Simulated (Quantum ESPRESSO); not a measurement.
**AlCu: single-point calculation (part 3 of 4)**

The same run, continued: AlCu (10 atoms in the cell); Kohn-Sham DFT of a periodic cell, PBE, SSSP 1.3 efficiency PBE, no spin polarisation (Quantum ESPRESSO 7.5); cutoff 748.31 eV, 7×5×5 k-mesh, fermi-dirac of 0.05 eV. The structure derives from a Materials Project entry.

Geometry of the input (Å; fractional positions):
```
4.0557  0.0000  0.0000
2.0103  5.9867  0.0000
2.0213  2.0893  5.6169
Cu 0.0972  0.2224  0.5647
Cu 0.8861  0.7745  0.4469
Cu 0.2569  0.7622  0.7186
Cu 0.7420  0.2391  0.2752
Cu -0.0072  -0.0014  -0.0037
Al 0.3772  0.0123  0.2373
Al 0.6112  1.0009  0.7614
Al 0.1608  0.5367  0.1528
Al 0.8397  0.4645  0.8459
Al 0.5056  0.5101  0.4996
```

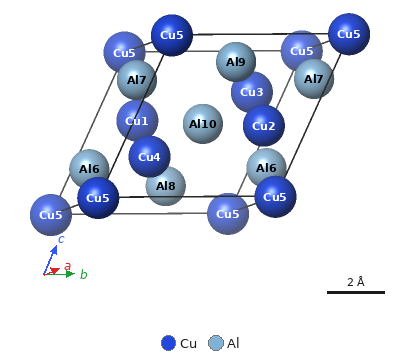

The structure (spheres-only view of the cell of the calculation, seen at an oblique angle; atoms are numbered from 1 in the order of the input). An atom can appear more than once, as a periodic image.

The program's output, continued
```
          k = 0.2857 0.1750-0.1679 (  6337 PWs)   bands (ev):

     0.8452   2.5598   3.2262   4.4640   4.7997   5.0182   5.1159   5.4186
     5.7281   5.7671   5.8249   5.9828   5.9868   6.0460   6.1963   6.3379
     6.3495   6.4939   6.6131   6.6593   6.7560   6.8228   6.8618   6.9592
     7.0327   7.0768   7.2461   7.3329   7.6232   7.6996   8.0551   8.3273
     8.7483   8.9520   9.2313   9.9452  12.0362  12.2519  13.0513  14.2266
    14.6151  14.8308  15.3271  15.8582  16.4312  16.5809

          k = 0.2857 0.1750-0.0235 (  6354 PWs)   bands (ev):

     0.6111   2.8931   4.0173   4.4541   4.5638   4.8143   5.1849   5.2812
     5.4725   5.6150   5.8915   5.9574   6.0544   6.1065   6.1331   6.3171
     6.3865   6.4966   6.5697   6.6422   6.6846   6.7434   6.8455   6.9714
     7.0258   7.0983   7.2113   7.2872   7.3839   7.6631   8.0113   8.2126
     8.5214   9.0974   9.5360   9.6785  12.0975  12.3802  13.7224  14.2555
    14.7436  15.6968  15.7911  15.9335  16.2555  16.3990

          k = 0.2857 0.1750 0.1209 (  6346 PWs)   bands (ev):

     0.7329   3.2064   3.5677   3.8370   4.0992   5.1586   5.2368   5.3903
     5.6240   5.7138   5.8914   5.9871   6.0431   6.1319   6.2847   6.3407
     6.3620   6.4699   6.5547   6.6004   6.7276   6.8095   6.8789   6.9818
     7.0330   7.0979   7.1806   7.3008   7.3928   7.4800   7.8989   8.6336
     8.7768   9.1740   9.4071  10.4961  11.9776  12.4044  13.7844  13.8608
    14.2241  14.6357  14.8441  15.6476  16.5880  16.8861

          k = 0.2857 0.1750-0.4568 (  6338 PWs)   bands (ev):

     1.1886   2.4610   2.8377   3.9782   4.3286   5.1311   5.3141   5.4962
     5.7714   5.8280   5.8564   5.9914   6.0339   6.0735   6.3302   6.3685
     6.4348   6.5274   6.6443   6.7050   6.7768   6.8252   6.8575   6.9390
     7.0477   7.0782   7.1904   7.2462   7.3310   7.4130   8.1470   8.4882
     9.0486   9.7919  10.1124  10.7911  11.8239  12.3866  12.8765  13.0217
    13.5055  13.9012  14.4307  15.4623  15.5686  16.9785

          k = 0.2857 0.1750-0.3123 (  6347 PWs)   bands (ev):

     1.3668   2.2098   2.5372   4.1521   4.6761   5.0574   5.4166   5.5921
     5.6940   5.7916   5.8910   5.9648   6.0426   6.0793   6.3372   6.3641
     6.4201   6.4843   6.6009   6.7198   6.7890   6.8203   6.8874   6.9920
     7.0369   7.1158   7.1467   7.3767   7.4283   7.8178   8.1021   8.3087
     8.4334   9.1647  10.5758  10.8568  11.8332  12.5751  12.8986  13.2897
    13.4240  13.6890  14.2108  14.9642  15.7879  16.1221

          k = 0.2857-0.3669 0.0337 (  6356 PWs)   bands (ev):

     1.4851   1.6245   3.3218   4.2301   4.6957   5.0551   5.1659   5.3282
     5.7760   5.8219   5.8499   5.9902   6.0634   6.1595   6.2915   6.3386
     6.4264   6.5108   6.5811   6.6383   6.6844   6.7945   6.8587   6.9310
     7.0244   7.0661   7.2577   7.3125   7.4540   7.5518   8.1610   8.3119
     8.9157   9.4188   9.9960  11.3639  11.9119  12.1177  12.5904  13.0219
    13.5696  13.7945  14.4295  15.4829  16.0733  16.7764

          k = 0.2857-0.3669 0.1781 (  6345 PWs)   bands (ev):

     1.2274   1.7865   3.7842   4.3351   4.5732   4.9768   5.0154   5.2483
     5.7861   5.8209   5.8439   5.9644   6.0772   6.1707   6.2684   6.3796
     6.4470   6.4792   6.5510   6.6283   6.6952   6.7766   6.8248   6.8958
     7.0133   7.1161   7.1587   7.2869   7.4396   7.6014   8.1429   8.4428
     8.9183   9.5462   9.6339  11.0187  12.0485  12.1842  12.4976  12.7750
    13.7775  14.3383  15.2341  15.7745  16.1375  16.5249

          k = 0.2857-0.3669 0.3225 (  6340 PWs)   bands (ev):

     1.2268   2.2820   2.9915   3.9873   4.3294   5.2175   5.3087   5.4746
     5.6617   5.7620   5.8407   6.0358   6.0847   6.1433   6.3262   6.3519
     6.4273   6.5089   6.5989   6.6490   6.7153   6.7415   6.9069   6.9499
     7.0392   7.0815   7.1725   7.3319   7.3681   7.5599   7.8226   8.7162
     9.2381   9.8442  10.2601  10.4504  12.0482  12.1198  12.7585  13.0642
    13.6332  13.8682  14.3815  15.4113  15.5852  16.8317

          k = 0.2857-0.3669-0.2552 (  6328 PWs)   bands (ev):

     1.5636   2.0459   3.1389   3.5631   3.8125   5.2993   5.4211   5.5279
     5.7311   5.8277   5.9177   5.9739   6.0301   6.1099   6.3119   6.4124
     6.4476   6.5623   6.6455   6.7278   6.7655   6.7721   6.8230   6.8602
     7.0268   7.0574   7.1505   7.2619   7.2868   7.4323   8.6562   9.3333
     9.7005   9.9011  10.2083  10.3637  10.8448  12.1369  12.2422  12.6167
    14.2349  14.9671  15.0940  15.2745  15.3545  15.6993

          k = 0.2857-0.3669-0.1107 (  6337 PWs)   bands (ev):

     1.6119   2.0488   2.5945   3.9034   4.2685   5.2561   5.3964   5.5450
     5.7045   5.7950   5.8719   6.0071   6.0682   6.0965   6.3429   6.3599
     6.4320   6.5548   6.6281   6.6691   6.7214   6.7778   6.8995   6.9368
     7.0295   7.0725   7.1448   7.3158   7.3355   7.5109   8.2213   8.9591
     9.2291   9.5023  10.6587  10.9501  11.5904  12.0157  12.6886  13.0510
    13.2739  13.5943  14.3855  15.3094  15.4944  16.0503

          k = 0.2857-0.2314-0.0167 (  6356 PWs)   bands (ev):

     0.8142   2.6076   3.6958   4.1692   4.4526   4.9891   5.2292   5.3488
     5.5975   5.6958   5.8673   5.9911   6.0884   6.1725   6.2141   6.3264
     6.4057   6.5036   6.5509   6.6574   6.6804   6.7605   6.8126   6.9687
     7.0317   7.1071   7.2271   7.2613   7.3532   7.5522   7.8466   8.4031
     8.8742   9.5943   9.9071  10.0128  11.9139  12.4625  13.0304  13.3091
    14.6220  15.0004  15.2713  15.5842  16.0049  16.4273

          k = 0.2857-0.2314 0.1277 (  6340 PWs)   bands (ev):

     0.9481   2.1909   3.6668   4.4483   4.7327   4.9379   4.9926   5.2748
     5.7690   5.7901   5.8418   5.9722   6.0218   6.1199   6.2036   6.3732
     6.3889   6.5170   6.5766   6.6220   6.7370   6.7802   6.8436   6.9173
     7.0219   7.0859   7.2203   7.3020   7.4835   7.6492   8.1070   8.5498
     8.7664   9.2427   9.3325  10.3450  11.7098  12.1375  13.4554  13.7644
    14.1062  14.1946  15.5287  16.0134  16.1444  16.3895

          k = 0.2857-0.2314 0.2721 (  6347 PWs)   bands (ev):

     1.4041   2.0728   2.6426   4.1506   4.7058   5.1344   5.3218   5.5514
     5.7023   5.7868   5.8327   6.0139   6.0478   6.0979   6.3334   6.3493
     6.4288   6.5220   6.5766   6.6804   6.7434   6.8059   6.8949   6.9655
     7.0366   7.0874   7.1831   7.4084   7.4453   7.8487   8.0005   8.4749
     8.6718   8.9044  10.4827  11.1488  11.8198  12.2860  12.8403  13.2751
    13.3973  13.8049  14.2313  14.9717  15.8133  16.1686

          k = 0.2857-0.2314-0.3056 (  6334 PWs)   bands (ev):

     1.5464   2.2552   2.4456   3.8988   4.2737   5.2200   5.4077   5.5122
     5.7743   5.8147   5.9136   5.9559   6.0334   6.0790   6.3306   6.4088
     6.4424   6.5687   6.6460   6.7150   6.7396   6.7991   6.8482   6.9449
     7.0381   7.0689   7.1836   7.2519   7.3150   7.4347   8.5580   8.7703
     8.8983   9.6956  10.5317  11.1177  11.4467  12.2401  12.7042  13.0685
    13.1206  13.4706  14.4876  15.3632  15.5160  16.0631

          k = 0.2857-0.2314-0.1611 (  6341 PWs)   bands (ev):

     1.0338   2.7435   3.2991   3.6739   3.9159   5.2286   5.3433   5.4787
     5.7299   5.7776   5.8927   5.9846   6.0477   6.1281   6.3083   6.3667
     6.4056   6.5177   6.6029   6.6499   6.7471   6.7646   6.8861   6.9374
     7.0231   7.0842   7.1421   7.2861   7.3263   7.4570   8.2244   8.9505
     9.2146   9.5766   9.7134  10.6198  11.3893  12.7432  12.9602  13.0677
    13.5916  14.4869  14.8588  15.4969  16.0982  16.3791

          k = 0.4286-0.1439-0.1007 (  6352 PWs)   bands (ev):

     1.5069   2.8930   4.0703   4.1958   4.4631   4.7338   5.0415   5.2032
     5.5218   5.6791   5.8535   6.0101   6.1004   6.1801   6.2871   6.3662
     6.4379   6.4708   6.5456   6.5744   6.6806   6.8120   6.8867   6.9811
     7.0622   7.0924   7.2299   7.3395   7.4148   7.4614   7.5291   7.6736
     8.1824   8.4162   9.1002   9.9253  11.0866  12.1867  13.7381  14.6330
    14.8856  15.0198  15.5173  15.7208  15.9610  16.7050

          k = 0.4286-0.1439 0.0437 (  6353 PWs)   bands (ev):

     1.4365   3.3094   3.7886   4.1935   4.2466   4.7994   4.8569   5.3593
     5.4667   5.7552   5.8754   5.9833   6.0731   6.1142   6.1952   6.3907
     6.4348   6.5445   6.6178   6.6401   6.6743   6.8219   6.9370   6.9876
     7.0418   7.0967   7.2374   7.2908   7.3568   7.4434   7.5632   7.9567
     8.0969   8.5417   9.0848   9.6849  11.5621  12.6005  12.8863  13.5135
    14.5698  15.1206  15.3041  16.0285  16.3340  16.8863

          k = 0.4286-0.1439 0.1881 (  6351 PWs)   bands (ev):

     1.7103   3.3329   3.5559   3.7680   4.1565   4.2155   4.7812   5.6339
     5.7617   5.8223   5.8622   6.0059   6.0884   6.1201   6.2822   6.3936
     6.4734   6.5541   6.5697   6.6819   6.7875   6.7967   6.8979   6.9928
     7.0206   7.1527   7.2066   7.3110   7.3348   7.3991   7.5517   8.3136
     8.6090   8.6663   9.6481  10.3160  11.4868  11.5680  11.8577  13.1986
    13.5356  15.1839  15.3772  16.2826  16.5897  16.8177

          k = 0.4286-0.1439-0.3895 (  6341 PWs)   bands (ev):

     2.2221   2.8641   2.9371   3.5539   4.1856   4.7403   4.9124   5.6444
     5.7130   5.7813   5.9168   6.0679   6.1139   6.1825   6.3101   6.4376
     6.5276   6.5561   6.6006   6.6493   6.7165   6.7770   6.8813   6.9082
     7.1166   7.1478   7.1995   7.2528   7.3381   7.4550   7.7512   8.0829
     8.2274   8.8811   9.8515  11.1815  11.5785  11.8938  12.2876  12.4436
    12.9615  13.7598  15.0575  15.3367  16.4906  16.8280

          k = 0.4286-0.1439-0.2451 (  6341 PWs)   bands (ev):

     1.9108   2.7467   3.3297   3.8177   4.3801   4.7122   5.2171   5.5101
     5.5912   5.7137   5.8664   6.0955   6.1209   6.1778   6.2708   6.4480
     6.4988   6.5218   6.5893   6.6294   6.7029   6.7282   6.8256   6.9648
     7.0732   7.1656   7.1833   7.2638   7.2950   7.5571   7.5956   7.9324
     8.4451   8.5544   8.9750  10.8779  11.1451  12.6856  13.0028  13.1979
    13.5436  14.1605  14.9963  15.4052  16.3121  17.2919

          k = 0.4286-0.0084-0.1511 (  6351 PWs)   bands (ev):

     1.4337   3.3268   3.8173   4.0756   4.3980   4.6202   4.8514   5.4114
     5.6396   5.6903   5.8170   5.9956   6.1083   6.1458   6.2003   6.3957
     6.4089   6.5198   6.5450   6.6510   6.7198   6.8148   6.9112   7.0170
     7.0598   7.1251   7.1887   7.3022   7.3357   7.4842   7.6134   7.9164
     8.0434   8.6295   8.8298   9.9046  11.3368  12.8427  12.9539  13.4780
    14.4586  15.2553  15.3454  15.7373  16.4446  16.9949

          k = 0.4286-0.0084-0.0067 (  6344 PWs)   bands (ev):

     1.2409   3.6176   3.7909   4.4115   4.5435   4.9501   4.9931   5.2444
     5.3486   5.5822   5.6950   5.9435   6.0351   6.0834   6.1911   6.3062
     6.4182   6.5003   6.6192   6.6423   6.6773   6.8097   6.9510   7.0091
     7.0918   7.1681   7.2743   7.3180   7.3344   7.4144   7.6614   7.8551
     7.9469   8.2388   8.8008   8.9965  12.3915  12.7621  13.1945  13.3971
    14.6909  15.0520  16.5095  16.8620  17.0987  17.3170

          k = 0.4286-0.0084 0.1377 (  6350 PWs)   bands (ev):

     1.3993   3.4499   3.8316   4.1326   4.3181   4.6084   4.7682   5.4562
     5.6338   5.6915   5.8068   5.9494   6.1141   6.1351   6.1815   6.3961
     6.4139   6.5171   6.5545   6.6658   6.7159   6.8340   6.9180   7.0162
     7.0611   7.1393   7.1975   7.2999   7.3153   7.4666   7.6422   7.9391
     8.0763   8.6203   8.8023   9.7312  11.4503  12.8008  12.9522  13.4571
    14.4722  15.1977  15.4322  15.9720  16.5268  17.1678

          k = 0.4286-0.0084-0.4399 (  6354 PWs)   bands (ev):

     1.8750   2.9644   3.3831   3.5901   4.3815   4.5538   5.0481   5.4961
     5.6720   5.7038   5.9238   6.0959   6.1635   6.2334   6.3094   6.3841
     6.4702   6.5260   6.6015   6.6979   6.7461   6.7585   6.8219   7.0167
     7.0578   7.1503   7.1922   7.2496   7.2961   7.3720   7.5778   7.8581
     8.6331   8.7283   9.2053  11.1103  11.7967  11.9548  12.7455  13.3816
    13.4727  13.7907  14.5957  14.8882  15.0159  17.6400

          k = 0.4286-0.0084-0.2955 (  6355 PWs)   bands (ev):

     1.9313   2.8828   3.2909   3.6453   4.4411   4.4977   5.1556   5.4675
     5.6549   5.7047   5.9407   6.0948   6.1737   6.2384   6.3156   6.3898
     6.4701   6.5216   6.6201   6.6838   6.7171   6.7519   6.8370   7.0027
     7.0535   7.1477   7.1931   7.2498   7.2943   7.3670   7.5723   7.9252
     8.5310   8.6695   9.2384  11.3110  11.8505  12.0865  12.7121  13.2059
    13.5574  13.7557  14.2577  14.7396  15.0447  17.8261

          k = 0.4286 0.1271-0.2015 (  6354 PWs)   bands (ev):

     1.7122   3.3699   3.5937   3.6711   4.0597   4.3486   4.7498   5.6509
     5.7556   5.8491   5.8732   6.0012   6.0912   6.1227   6.2663   6.3971
     6.4642   6.5553   6.5572   6.6997   6.7657   6.7910   6.8829   6.9958
     7.0339   7.1616   7.1950   7.3029   7.3348   7.3900   7.5806   8.2597
     8.5772   8.7481   9.6831  10.2582  11.4105  11.6395  11.8987  13.2857
    13.5052  15.0589  15.4893  16.3147  16.4931  16.8010

          k = 0.4286 0.1271-0.0571 (  6353 PWs)   bands (ev):

     1.4053   3.4234   3.8418   4.1247   4.2708   4.7167   4.8028   5.4097
     5.4966   5.7494   5.8806   5.9632   6.0733   6.0867   6.1880   6.3815
     6.4107   6.5465   6.6265   6.6447   6.6833   6.8287   6.9266   6.9970
     7.0445   7.1212   7.2502   7.2869   7.3558   7.4094   7.5876   8.0012
     8.0786   8.5709   9.0236   9.5765  11.6542  12.5523  12.8712  13.4811
    14.7081  14.9534  15.5433  16.0673  16.5148  17.1160

          k = 0.4286 0.1271 0.0873 (  6351 PWs)   bands (ev):

     1.4407   3.0004   4.1431   4.2073   4.5418   4.7133   4.9794   5.1806
     5.5099   5.6392   5.8399   6.0161   6.0832   6.1719   6.2694   6.3481
     6.4304   6.4649   6.5487   6.5873   6.6823   6.8333   6.8993   6.9872
     7.0683   7.0973   7.2444   7.3506   7.4249   7.4736   7.5075   7.6230
     8.1189   8.3489   9.0368   9.8874  11.2850  12.1138  14.0873  14.6167
    14.8460  14.9593  15.3534  15.8672  16.0005  16.7677

          k = 0.4286 0.1271-0.4903 (  6346 PWs)   bands (ev):

     1.8137   2.8274   3.3950   3.9436   4.3587   4.6585   5.2036   5.4801
     5.5679   5.6942   5.8646   6.0995   6.1221   6.2088   6.2730   6.4150
     6.4887   6.5093   6.5866   6.6144   6.7165   6.7408   6.8396   6.9710
     7.0720   7.1580   7.1818   7.2679   7.3039   7.5027   7.6494   7.8430
     8.4334   8.5472   8.8921  10.8094  11.2448  12.8856  13.0609  13.1842
    13.6078  14.2103  15.0535  15.5970  16.1178  17.0266

          k = 0.4286 0.1271-0.3459 (  6347 PWs)   bands (ev):

     2.2126   2.7682   3.0090   3.6692   4.1066   4.7023   5.0033   5.6393
     5.6895   5.7739   5.9354   6.0740   6.1209   6.2040   6.2914   6.4430
     6.5191   6.5479   6.6091   6.6442   6.7152   6.7667   6.8691   6.9091
     7.1070   7.1567   7.1898   7.2475   7.3251   7.4237   7.8143   8.0416
     8.2148   8.7842   9.7649  11.3184  11.6684  12.0904  12.3211  12.5142
    13.0460  13.5714  14.7684  15.4587  16.2230  16.4783

          k = 0.4286-0.4149 0.0001 (  6342 PWs)   bands (ev):

     2.3049   2.6955   2.9366   3.6517   4.3368   4.6359   4.8052   5.6144
     5.7625   5.8364   5.8765   6.0564   6.1163   6.2336   6.2696   6.4502
     6.4691   6.5474   6.5517   6.6660   6.6905   6.8558   6.9004   6.9251
     7.0729   7.1057   7.2082   7.2865   7.3476   7.5096   7.6230   8.2203
     8.3673   8.6631   9.9827  11.2138  11.5297  11.8725  12.2986  12.4715
    12.9988  13.6157  14.8149  15.6835  16.4329  16.8808

          k = 0.4286-0.4149 0.1445 (  6354 PWs)   bands (ev):

     1.9178   2.8449   3.2823   3.8252   4.3883   4.7220   4.8301   5.3310
     5.6844   5.8731   5.9147   6.0501   6.0910   6.2398   6.2718   6.4389
     6.4585   6.5568   6.6243   6.6293   6.7173   6.7874   6.9031   6.9690
     7.0027   7.0699   7.2355   7.2951   7.3411   7.4206   7.5174   7.9504
     8.5786   8.8671   9.1482  11.2939  11.7467  11.9913  12.6391  12.9640
    13.5228  13.9700  14.4782  14.9279  15.1503  17.4691

          k = 0.4286-0.4149 0.2889 (  6341 PWs)   bands (ev):

     1.8327   2.8255   3.2611   4.0951   4.5315   4.5731   5.0491   5.4216
     5.5358   5.7736   5.8511   6.1046   6.1321   6.2175   6.3241   6.4040
     6.4445   6.5190   6.5565   6.5898   6.6734   6.8430   6.8859   6.9625
     7.0412   7.1534   7.1711   7.2340   7.3454   7.4512   7.7184   7.8457
     8.2713   8.7493   8.9662  10.5936  11.3959  12.8500  13.0633  13.1965
    13.6174  14.1459  14.9518  15.6685  16.0399  17.1787

          k = 0.4286-0.4149-0.2887 (  6355 PWs)   bands (ev):

     2.0732   2.5586   3.2667   3.9182   4.1695   5.0137   5.1893   5.4265
     5.6007   5.7289   5.8980   6.0088   6.0864   6.1827   6.2449   6.4091
     6.4761   6.5509   6.5832   6.5931   6.6648   6.7709   6.8512   6.9812
     7.0381   7.1658   7.1699   7.2351   7.2860   7.3414   7.9093   8.1188
     8.5340   8.7168   9.4298   9.8162  10.8728  12.1442  13.1265  13.2608
    14.1479  15.3575  15.7098  15.9363  16.3271  16.7460

          k = 0.4286-0.4149-0.1443 (  6352 PWs)   bands (ev):

     2.4834   2.6598   2.8572   3.2659   4.5133   4.8600   5.0821   5.5748
     5.7304   5.7840   5.9156   5.9409   6.1110   6.1565   6.2534   6.4582
     6.4927   6.5391   6.5914   6.6586   6.6890   6.7762   6.8308   6.9725
     7.0976   7.1627   7.1961   7.2353   7.2729   7.4052   7.8166   7.9108
     8.7042   9.1018   9.5089  10.1535  11.2052  11.6702  12.9669  13.2461
    13.9340  14.0836  14.2641  15.8293  16.2279  18.0109

          k = 0.4286-0.2794-0.0503 (  6344 PWs)   bands (ev):

     1.9290   2.7439   3.2140   3.9499   4.5238   4.6369   5.0616   5.4753
     5.5911   5.7628   5.8478   6.1062   6.1274   6.2152   6.3127   6.3951
     6.4628   6.5296   6.5576   6.5912   6.6652   6.8463   6.8707   6.9625
     7.0383   7.1541   7.1697   7.2293   7.3332   7.4884   7.7289   7.8586
     8.3678   8.7695   8.9830  10.6763  11.2804  12.7301  13.0123  13.1729
    13.6078  14.0596  14.8749  15.4882  16.1872  17.3702

          k = 0.4286-0.2794 0.0941 (  6353 PWs)   bands (ev):

     1.9776   2.7592   3.2368   3.8285   4.4422   4.6916   4.8885   5.3192
     5.6942   5.8621   5.9124   6.0543   6.0804   6.2576   6.2932   6.4470
     6.4815   6.5462   6.6110   6.6305   6.6985   6.7978   6.9046   6.9681
     7.0100   7.0526   7.2279   7.2894   7.3418   7.4069   7.5591   7.9659
     8.4627   8.8236   9.2031  11.4583  11.8025  12.1993  12.5576  12.9892
    13.4393  13.7077  14.2929  14.8458  15.1339  17.8025

          k = 0.4286-0.2794 0.2385 (  6346 PWs)   bands (ev):

     2.3283   2.5779   2.9759   3.8013   4.2437   4.6494   4.8539   5.5681
     5.7613   5.8111   5.8649   6.0695   6.1194   6.2472   6.2991   6.4439
     6.4696   6.5459   6.5673   6.6635   6.6861   6.8512   6.9067   6.9307
     7.0741   7.0867   7.2174   7.2839   7.3409   7.4760   7.6662   8.2654
     8.3163   8.5367   9.8572  11.3945  11.6601  11.9748  12.3470  12.4641
    13.0748  13.4629  14.5485  15.8684  16.1448  16.5210

          k = 0.4286-0.2794-0.3391 (  6353 PWs)   bands (ev):

     2.4976   2.6789   2.7996   3.2845   4.5149   4.9182   5.0427   5.5451
     5.7363   5.7813   5.8727   5.9707   6.1234   6.1663   6.2537   6.4519
     6.5075   6.5321   6.5805   6.6619   6.6752   6.7948   6.8442   6.9732
     7.0974   7.1573   7.1885   7.2379   7.2683   7.4349   7.7900   7.9522
     8.6848   9.0700   9.5264  10.1329  11.2246  11.6494  12.9988  13.2004
    13.9404  14.1177  14.2348  15.8338  16.2257  17.9146

          k = 0.4286-0.2794-0.1947 (  6351 PWs)   bands (ev):
```

Run time: the PBE single point behind this (10 atoms in its input) needed 4.3 min (wall time) on 2 MPI ranks of Intel Xeon 6975P-C (Granite Rapids). Launch command: `OMP_NUM_THREADS=1 mpirun -n 2 pw.x -nk 2 -in pw.in > pw.out`. The host was shared with other jobs, which can slow a run.
